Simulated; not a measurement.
**A series of single points on InSe**

System: InSe (C2/m, 4 atoms in the cell).
Method: DFT, PBEsol, all-electron PAW with datasets made for the crystal, scalar-relativistic, no spin polarisation.

The 6 runs differ only in the geometry, by a strain of the cell at fixed fractional positions. Against run 4, the strain is εzz = η. The structure derives from an entry of the Crystallography Open Database.

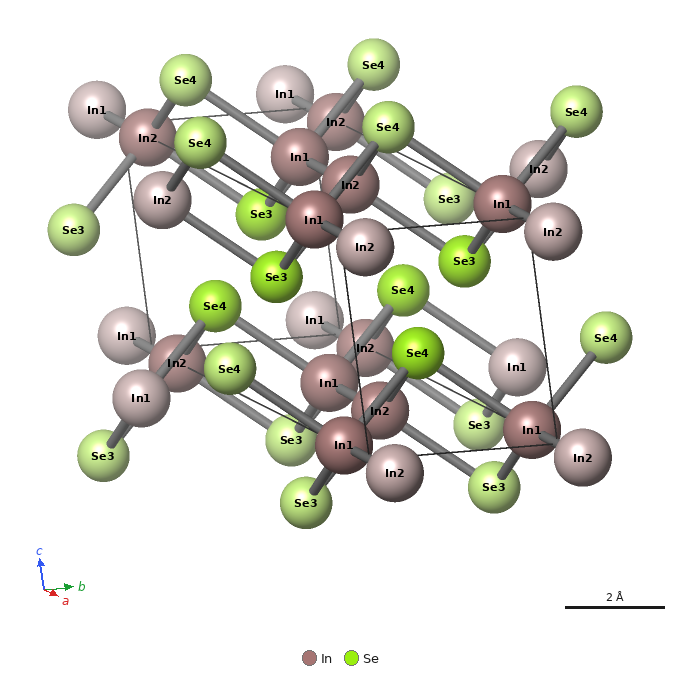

Figure 1. The structure of run 4 (ball-and-stick view of the cell 2 times as large as that of the calculation, set on its symmetry axes, seen slightly off an axis; neighbours outside the cell are drawn fainter; atoms are numbered from 1 in the order of the input).

### Input of run 4
```yaml
crystal:
  lattice:
    - [5.8679026766, -2.055, 0.0]
    - [5.8679026766, 2.055, 0.0]
    - [-1.5994156962, 0.0, 4.3668929705]
  atoms:
    - { symbol: In, position: [0.884, 0.884, 0.005] }
    - { symbol: In, position: [0.116, 0.116, 0.995] }
    - { symbol: Se, position: [0.66, 0.66, 0.642] }
    - { symbol: Se, position: [0.34, 0.34, 0.358] }
kpoints:
  mp_grid: { grid: [7, 7, 6] }
scf:
  occupations: { method: fermi_dirac, width: 0.02 }
hamiltonian:
  xc: pbesol
  pseudopotentials: { kind: all_electron, datasets: crystal }
output:
  forces: true
  stress: true
  eigenvalues: true
  efg: { contact_densities: true }
```

Command:
```bash
dft run input.yaml --threads 1 --pin off --max-ram 6144MiB --backend cpu --events-out ev --progress --plain --runs-dir out
```

Lattice vectors (Å) and fractional positions of run 4:
```
   5.867903   -2.055000    0.000000
   5.867903    2.055000    0.000000
  -1.599416    0.000000    4.366893
In  0.884000  0.884000  0.005000
In  0.116000  0.116000  0.995000
Se  0.660000  0.660000  0.642000
Se  0.340000  0.340000  0.358000
```

Run 5 differs from it as follows:
```diff
-    - [-1.5994156962, 0.0, 4.3668929705]
+    - [-1.5994156962, 0.0, 4.4101295345]
```

### Results, with one run withheld

| run | strain parameter η (%) | free energy per atom, from the lowest run given (meV) | pressure (GPa) | gap on the mesh (eV) |
| --- | --- | --- | --- | --- |
| 1 | −3.9604 | 2.49 | 1.54 | 0.88 |
| 2 | −2.9703 | 0.58 | 0.94 | 0.88 |
| 3 | −1.9802 | 0.00 | 0.39 | 0.89 |
| 4 | 0.0000 | 2.34 | −0.65 | 0.90 |
| 5 | 0.9901 | ? | ? | ? |
| 6 | 1.9802 | 9.09 | −1.56 | 0.91 |

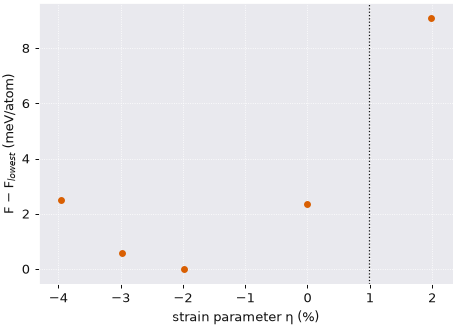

Figure 2. Free energy per atom of the runs given; the dotted line marks run 5.

What should run 5 give?

A cubic polynomial in the coordinate, fitted to the 5 runs given, misses them by at most 0.02 meV per atom. With x = η + 1.3861, it reads F = 0.20388 + 0.73079 x + 0.60159 x² − 0.01028 x³ (meV per atom). At run 5 it gives 5.20 meV per atom, and the run itself gives 5.19. The fit has its minimum at η = −1.9843 %. The gap on the mesh goes, without turning, from 0.88 eV in run 1 to 0.91 eV in run 6; run 5 has 0.90 eV. These are gaps of this functional on this mesh, which can miss the band edges; they aren't the measured gap.

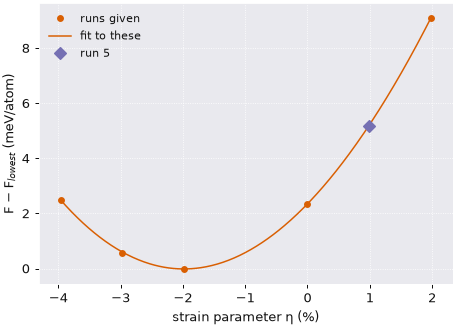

Figure 3. The fit and the withheld run.

### Output, shortened to warnings, some set-up lines, iterations and results (run 5)
```
Basis set: ecut = 240 eV, 881 PW (Γ), exchange–correlation on 64×64×48 points (8 copies of the dense FFT grid, shifted against one another)
Symmetry: 4 space group operations
k-points: 88 of 294
Initial density: superposition of atomic densities (neutral atoms: chi_scale 0, normalization atom)
[...]
SCF iter   1: F=—  HF=-452110.951657 eV  |F-HF|=—  |Δ(HF+E_count)|=         —  Δρ=2.82e-2  dr2=1.62e0  ethr=4.44e-3  ⟨swp⟩=3.2  Hψ=10018  notcnv=0
SCF iter   2: F=—  HF=-452110.566833 eV  |F-HF|=—  |Δ(HF+E_count)|=   3.85e-1  Δρ=1.39e-2  dr2=2.70e-1  ethr=4.26e-3  ⟨swp⟩=3.1  Hψ=4468  notcnv=0  defer=1
SCF iter   3: F=—  HF=-452110.506256 eV  |F-HF|=—  |Δ(HF+E_count)|=   6.06e-2  Δρ=4.48e-3  dr2=1.99e-2  ethr=5.17e-5  ⟨swp⟩=2.6  Hψ=9403  notcnv=0  defer=9
SCF iter   4: F=—  HF=-452110.504270 eV  |F-HF|=—  |Δ(HF+E_count)|=   1.99e-3  Δρ=1.16e-3  dr2=1.16e-3  ethr=5.17e-5  ⟨swp⟩=3.3  Hψ=5072  notcnv=0  defer=15
SCF iter   5: F=—  HF=-452110.507836 eV  |F-HF|=—  |Δ(HF+E_count)|=   3.57e-3  Δρ=3.91e-4  dr2=1.40e-4  ethr=3.04e-6  ⟨swp⟩=3.1  Hψ=5207  notcnv=0  defer=5
SCF iter   6: F=—  HF=-452110.507928 eV  |F-HF|=—  |Δ(HF+E_count)|=   9.21e-5  Δρ=1.77e-4  dr2=3.17e-5  ethr=3.67e-7  ⟨swp⟩=2.2  Hψ=4431  notcnv=0  defer=3
SCF iter   7: F=—  HF=-452110.507942 eV  |F-HF|=—  |Δ(HF+E_count)|=   1.45e-5  Δρ=2.48e-5  dr2=1.01e-6  ethr=8.34e-8  ⟨swp⟩=3.0  Hψ=4259  notcnv=0  defer=3
SCF iter   8: F=—  HF=-452110.507943 eV  |F-HF|=—  |Δ(HF+E_count)|=   8.19e-7  Δρ=9.00e-6  dr2=1.17e-7  ethr=2.66e-9  ⟨swp⟩=3.0  Hψ=5367  notcnv=0  defer=3
SCF iter   9: F=-452110.507943 eV  HF=-452110.507943 eV  |F-HF|=1.64e-8  |Δ(HF+E_count)|=   5.52e-8  Δρ=3.78e-6  dr2=1.58e-8  ethr=3.09e-10  ⟨swp⟩=3.0  Hψ=4293  notcnv=0  …
SCF 1 converged in 9 iterations: F = -452110.507942 eV  dr2 = 1.58e-8
  Residual-converged pass: ⟨swp⟩=3.0  Hψ=4914  notcnv=0  max |occ|·‖R‖ = 6.6e-6 eV (tolerance 6.7e-6 eV)  dr2=1.59e-8  dr2_onsite=1.19e-8  max |Δocc| = 2.2e-15
SCF converged after 9 iterations
Free energy (F): -452110.507942 eV
Harris-Foulkes:  -452110.507942 eV  (|F-HF|=1.64e-8)
Internal energy: -452110.507942 eV  (E = F + TS)
E sigma→0 (E₀):  -452110.507942 eV
Past the cutoff: the bands carry plane waves up to 1.75 times it, of which those up to 1.5 times it add -0.000352 eV an atom, each by itself; the spheres take 0.000543 eV an atom off the energy for waves past 1.75 times it
By the cutoff:   a pressure is off by up to 0.008 GPa (1.2 times the spheres' own share and the shells' term, over an atom's volume, and 0.004 GPa: a bound that held against runs at twice the plane waves)
Past the cutoffs: a stress includes 0.0034 GPa for waves and charges beyond them, in addition to the slope of what the spheres take
In the spheres:  the bands' charges fall short by 1.6e-7 e at most (sound up to 1e-3), those of shells solved beside the bands by 4.5e-8 e (sound up to 5e-4)
Fermi energy:    10.394137 eV
--- Per-component energies (eV) ---
  E_band       = 3.507603
  E_kinetic    = 391.874179
  E_local      = -10570.088662  (includes V_loc(G=0)·N_el)
  E_nonlocal   = 575.619357
  E_hartree    = 5090.019905
  E_xc         = -253.806574
  E_vxc        = -308.335079  (∫ρ·V_xc dr)
  E_paw        = -464180.048992  (= ΣΔE_a)
  E_vpaw       = -26345.900318  (= ΣTr[D̂ρ^β])
  E_ewald      = -9244.370704
  E_smearing   = -0.000000  (= −TS)
  E_closure    = 26080.293549  (closes the sum)
  Σ components = -452110.507942   (vs F -452110.507942, Δ=0.00e0)
  The terms above E_closure are by the made datasets' own strengths, without shells solved beside the bands.
--- Forces (eV/Å), atoms counted from 1 ---
  atom   1  In    -0.36807476     0.00000000     0.52802661
  atom   2  In     0.36807476    -0.00000000    -0.52802661
  atom   3  Se    -0.61441938     0.00000000     0.19182457
  atom   4  Se     0.61441938    -0.00000000    -0.19182457
  max |Σ_I F_I| component: 1.11e-16 eV/Å
--- Stress (GPa, compression-positive) ---
        0.925152      -0.000000       1.746921
       -0.000000      -2.198940       0.000000
        1.746921       0.000000      -2.079956
  P = ⅓ Tr σ = -1.1179 GPa (-11.179 kbar)
  It holds what live shells' own plane waves past their cutoff add
--- PAW observables at the nuclei: V_zz in 10²¹ V/m², potentials from the cell's mean, atoms counted from 1 ---
  atom   1  In V_zz =   -17.815641   η = 0.0869   by run symmetry: allowed
            electrostatic potential = -7935.030942 V   contact ρ = 1131305.363932 e/Å³
  atom   2  In V_zz =   -17.815641   η = 0.0869   by run symmetry: allowed
[...]
```

Warnings of the run: the field gradients leave out spin–orbit coupling.

Timing: 6 timed runs behind this (inputs of 4 atoms) needed 29 to 31 s of wall time each (median 30 s), on one thread of Arm Neoverse V1. The hosts were shared with other jobs. The program was a development build.
